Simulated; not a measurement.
# Calculations on GaAs

Part 1: Vibrations

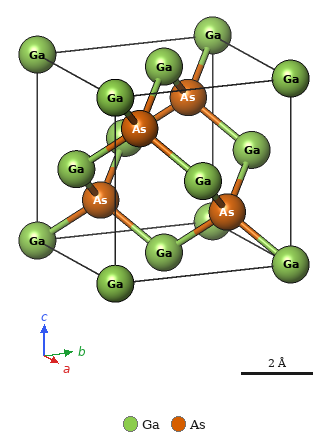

Lattice vibrations of solid GaAs relaxed at 15 GPa, space group F-43m (No. 216), at the zone centre. Style: ball-and-stick. Shown: the conventional cell (4 times the calculation's cell), slightly off an axis. Lengths and directions refer to the drawn axes.

Theory: DFT PBE, scalar-relativistic, plane waves, PAW.

The input:
```yaml
crystal:
  lattice:
    - [0.0, 2.7171580078, 2.7171580078]
    - [2.7171580078, 0.0, 2.7171580078]
    - [2.7171580078, 2.7171580078, 0.0]
  atoms:
    - { symbol: Ga, position: [0.0, 0.0, 0.0] }
    - { symbol: As, position: [0.75, 0.75, 0.75] }
basis:
  ecutwfc: 420
kpoints:
  mp_grid: { grid: [12, 12, 12] }
hamiltonian:
  xc: pbe
scf:
  occupations: { method: fixed }
output:
  eigenvalues: true
phonons:
  method: dfpt
  dielectric: true
  rigid_motions: translations
  eigenvectors: true
```

Launched with:
```bash
dft run input.yaml --threads 1 --pin off --max-ram 3072MiB --backend cpu --events-out ev --progress --plain --runs-dir out
```

Frequencies are those without the non-analytic (LO–TO) term.

List the optical modes.

The calculation's cell holds 2 atoms, so there are 3 optical modes, in 1 level. The optical modes span T₂. No level is unstable.

| level | symmetry | frequency (cm⁻¹) | activity |
| --- | --- | --- | --- |
| 1 | T₂ | 307 | infrared- and Raman-active |

The displacement patterns (one member of each degenerate set):

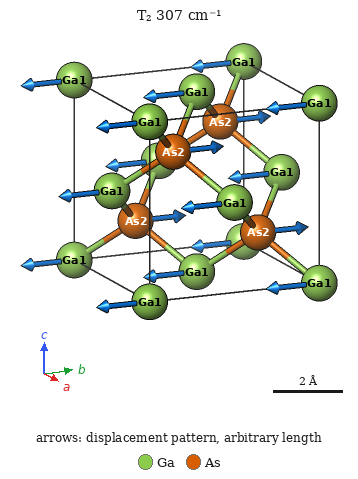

Part 2: Vibrations

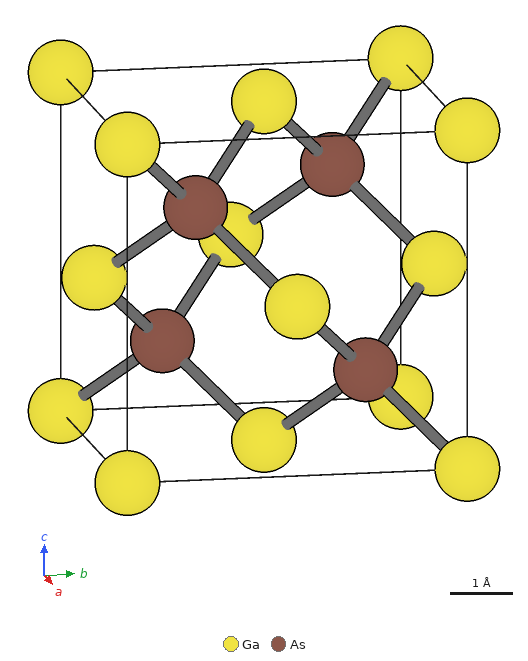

Lattice vibrations of a crystal of GaAs relaxed at 4 GPa, space group F-43m (No. 216), at the zone centre. The picture is a ball-and-stick view of the conventional cell (4 times the calculation's cell), seen slightly off an axis. Lengths and directions refer to the drawn axes.

Level of theory: DFT PBE, scalar-relativistic, plane waves, PAW.

Input
```yaml
crystal:
  lattice:
    - [0.0, 2.8181076873, 2.8181076873]
    - [2.8181076873, 0.0, 2.8181076873]
    - [2.8181076873, 2.8181076873, 0.0]
  atoms:
    - { symbol: Ga, position: [0.0, 0.0, 0.0] }
    - { symbol: As, position: [0.75, 0.75, 0.75] }
basis:
  ecutwfc: 420
kpoints:
  mp_grid: { grid: [12, 12, 12] }
hamiltonian:
  xc: pbe
scf:
  occupations: { method: fixed }
output:
  eigenvalues: true
phonons:
  method: dfpt
  dielectric: true
  rigid_motions: translations
  eigenvectors: true
```

Launched with:
```bash
dft run input.yaml --threads 1 --pin off --max-ram 3072MiB --backend cpu --events-out ev --progress --plain --runs-dir out
```

Frequencies are those without the non-analytic (LO–TO) term.

Give the spectrum at this point.

The calculation's cell holds 2 atoms, so there are 3 optical modes, in 1 level. The optical modes span T₂. No level is unstable.

```tsv
level	symmetry	frequency (cm⁻¹)	activity
1	T₂	270	infrared- and Raman-active
```

The displacement patterns (one member of each degenerate set):

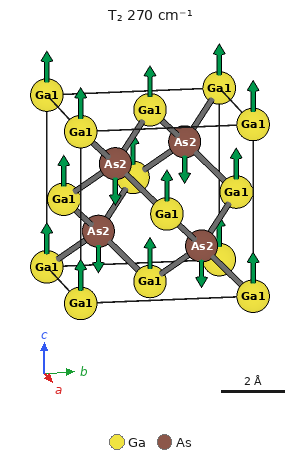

Part 3: One mode

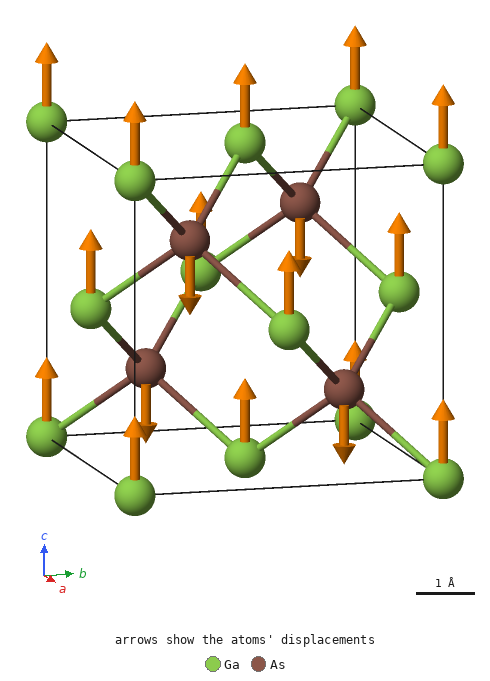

One vibrational mode of crystalline GaAs relaxed at 8 GPa at the zone centre. The orange arrows give the relative displacements of the atoms. The picture is a ball-and-stick view of the conventional cell (4 times the calculation's cell), seen slightly off an axis. Lengths and directions refer to the drawn axes.

All numbers below come from an electronic-structure code, DFT PBE, scalar-relativistic, plane waves, PAW.

Input file:
```yaml
crystal:
  lattice:
    - [0.0, 2.7756978448, 2.7756978448]
    - [2.7756978448, 0.0, 2.7756978448]
    - [2.7756978448, 2.7756978448, 0.0]
  atoms:
    - { symbol: Ga, position: [0.0, 0.0, 0.0] }
    - { symbol: As, position: [0.75, 0.75, 0.75] }
basis:
  ecutwfc: 420
kpoints:
  mp_grid: { grid: [12, 12, 12] }
hamiltonian:
  xc: pbe
scf:
  occupations: { method: fixed }
output:
  eigenvalues: true
phonons:
  method: dfpt
  dielectric: true
  rigid_motions: translations
  eigenvectors: true
```

Command:
```bash
dft run input.yaml --threads 1 --pin off --max-ram 3072MiB --backend cpu --events-out ev --progress --plain --runs-dir out
```

Frequencies are those without the non-analytic (LO–TO) term.

Q: Give the symmetry, activity and frequency of this mode.

A: This is the T₂ mode (triply degenerate; one member of the set is drawn) at 8.55 THz, the only optical level, infrared- and Raman-active by symmetry. The Ga sublattice moves against the As sublattice, along c; the kinetic energy is shared as Ga 52 %, As 48 %. Its infrared intensity is 7.8 (D/Å)²/amu for the set. The value is the transverse one; the longitudinal partner lies at 303 cm⁻¹.

Part 4: One mode

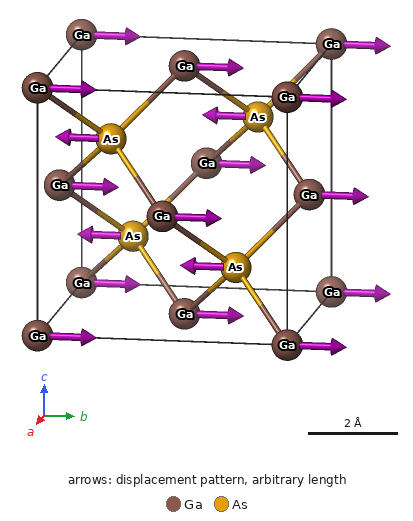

One vibrational mode of crystalline GaAs at 0.98 times its rest volume at the zone centre. Displacements are drawn as purple arrows; their common scale and sign are arbitrary. The picture is a ball-and-stick view of the conventional cell (4 times the calculation's cell), seen slightly off an axis. Lengths and directions refer to the drawn axes.

These are results of an electronic-structure code, DFT PBE, scalar-relativistic, plane waves, PAW, not measurements.

The input:
```yaml
crystal:
  lattice:
    - [0.0, 2.8534118806, 2.8534118806]
    - [2.8534118806, 0.0, 2.8534118806]
    - [2.8534118806, 2.8534118806, 0.0]
  atoms:
    - { symbol: Ga, position: [0.0, 0.0, 0.0] }
    - { symbol: As, position: [0.75, 0.75, 0.75] }
basis:
  ecutwfc: 420
kpoints:
  mp_grid: { grid: [12, 12, 12] }
hamiltonian:
  xc: pbe
scf:
  occupations: { method: fixed }
output:
  eigenvalues: true
phonons:
  method: dfpt
  dielectric: true
  rigid_motions: translations
  eigenvectors: true
```

Launched with:
```bash
dft run input.yaml --threads 1 --pin off --max-ram 3072MiB --backend cpu --events-out ev --progress --plain --runs-dir out
```

Frequencies are those without the non-analytic (LO–TO) term.

What mode is this, and where does it lie in the spectrum?

Answer. This is the T₂ mode (triply degenerate; one member of the set is drawn) at 258 cm⁻¹, the only optical level, infrared- and Raman-active by symmetry. The Ga sublattice moves against the As sublattice, along b; the kinetic energy is shared as Ga 52 %, As 48 %. Its infrared intensity is 9 (D/Å)²/amu for the set. The value is the transverse one; the longitudinal partner lies at 276 cm⁻¹.

Part 5: Softest mode

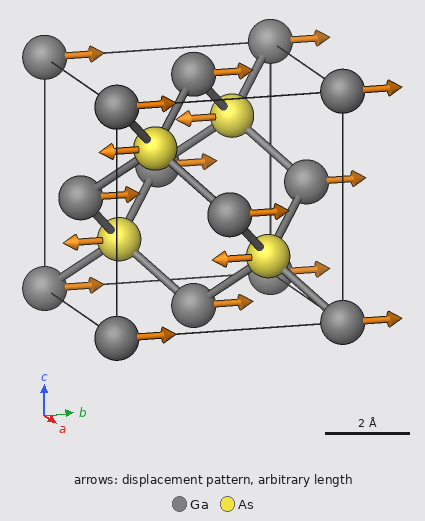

The lowest optical mode of solid GaAs relaxed at 3 GPa, space group F-43m (No. 216), at the zone centre. The orange arrows are the displacements of the atoms (eigenvector over the root of the mass), of arbitrary overall length and sign. The picture is a ball-and-stick view of the conventional cell (4 times the calculation's cell), seen slightly off an axis. Lengths and directions refer to the drawn axes.

Method: DFT PBE, scalar-relativistic, plane waves, PAW.

Input
```yaml
crystal:
  lattice:
    - [0.0, 2.8303254133, 2.8303254133]
    - [2.8303254133, 0.0, 2.8303254133]
    - [2.8303254133, 2.8303254133, 0.0]
  atoms:
    - { symbol: Ga, position: [0.0, 0.0, 0.0] }
    - { symbol: As, position: [0.75, 0.75, 0.75] }
basis:
  ecutwfc: 420
kpoints:
  mp_grid: { grid: [12, 12, 12] }
hamiltonian:
  xc: pbe
scf:
  occupations: { method: fixed }
output:
  eigenvalues: true
phonons:
  method: dfpt
  dielectric: true
  rigid_motions: translations
  eigenvectors: true
```

Command:
```bash
dft run input.yaml --threads 1 --pin off --max-ram 3072MiB --backend cpu --events-out ev --progress --plain --runs-dir out
```

Frequencies are those without the non-analytic (LO–TO) term.

**Is this crystal at a minimum with respect to the drawn distortion?**

Yes: this softest mode has a real frequency, and so have all others here. That speaks for this wave vector alone: the rest of the zone wasn't checked in this run. This is the T₂ mode (triply degenerate; one member of the set is drawn) at 266 cm⁻¹, the only optical level, infrared- and Raman-active by symmetry. The Ga sublattice moves against the As sublattice, along b; the kinetic energy is shared as Ga 52 %, As 48 %. Its infrared intensity is 8.7 (D/Å)²/amu for the set. The value is the transverse one; the longitudinal partner lies at 284 cm⁻¹.

Part 6: Softest mode

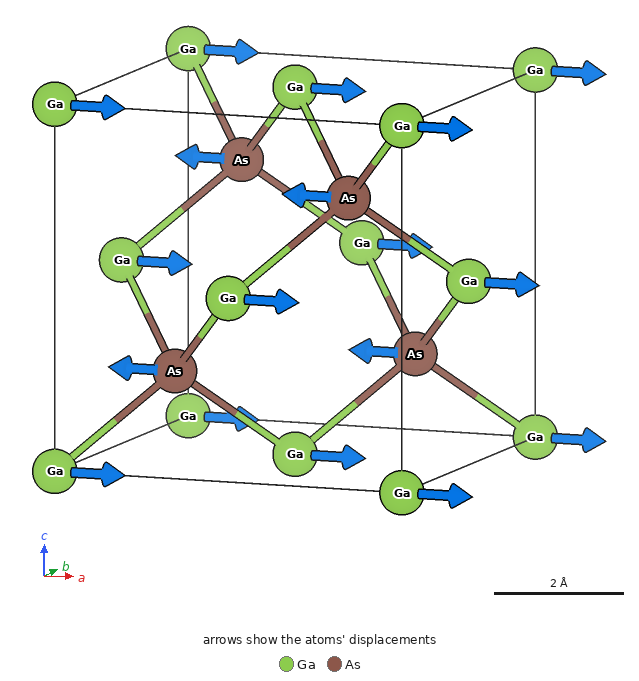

The lowest optical mode of crystalline GaAs at 1.02 times its rest volume, space group F-43m (No. 216), at the zone centre. The blue arrows are the displacements of the atoms (eigenvector over the root of the mass), of arbitrary overall length and sign. Style: ball-and-stick. Shown: the conventional cell (4 times the calculation's cell), slightly off an axis. Lengths and directions refer to the drawn axes.

Computed with DFT PBE, scalar-relativistic, plane waves, PAW. Settings: plane-wave cutoff 420 eV; k-point mesh 12 × 12 × 12; occupations gaussian; smearing width 0.02 eV; no spin polarisation.

Frequencies are those without the non-analytic (LO–TO) term.

Is the structure stable against all modes at this point?

Yes: this softest mode has a real frequency, and so have all others here. That speaks for this wave vector alone: the rest of the zone wasn't checked in this run. This is the T₂ mode (triply degenerate; one member of the set is drawn) at 7.23 THz, the only optical level, infrared- and Raman-active by symmetry. The Ga sublattice moves against the As sublattice, along a; the kinetic energy is shared as Ga 52 %, As 48 %.

Run times: 6 timed runs behind this (PBE phonon) took 53 s to 6.5 min of wall time each (median 3.4 min), on one thread of Intel Xeon at 2.5 GHz (Skylake/Cascade Lake) or Intel Xeon at 2.7 GHz. The hosts were shared with other jobs. The program was a development build.
